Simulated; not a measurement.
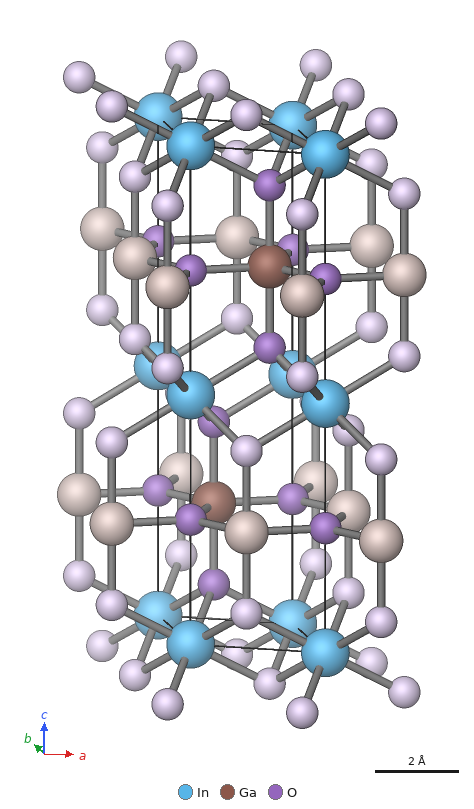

The crystal in a ball-and-stick representation, seen slightly off an axis. Thin lines show the conventional unit cell, with boundary atoms drawn in all their periodic places. The first bonded neighbours in the surrounding cells are also shown, in fainter colours.

InGaO3, space group P6_3/mmc (No. 194), a = 3.40 Å, b = 3.40 Å, c = 12.34 Å, α = 90.00°, β = 90.00°, γ = 120.00°.

All computed values are from the program, DFT PBE, scalar-relativistic, plane waves, PAW. Settings: a cutoff energy of 420 eV, the zone sampled with 9×9×4 points, Gaussian smearing of 0.02 eV, no spin polarisation.

**How large a gap does the method give, if there is one?**

A semiconductor at this level, with a gap of 1.12 eV on the k-mesh (the true edges may lie between mesh points, so the gap can be somewhat smaller).

Its origin is a structure based on an entry of the Crystallography Open Database. It was relaxed at fixed volume with DFT PBE, scalar-relativistic, plane waves, PAW.

At this level of theory the cell isn't at rest (stretched, at -5 GPa), so its distances can differ from those at equilibrium, the more so the softer the solid.

Run time: the PBE fixed-volume relaxation behind this (10 atoms in its input) took 23 s of wall time on 2 threads of Arm Neoverse V2. Command: `dft run input.yaml --threads 2 --pin off --max-ram 5120MiB --backend cpu --events-out ev --progress --plain --runs-dir out`. The host was shared, and the program was a development build.
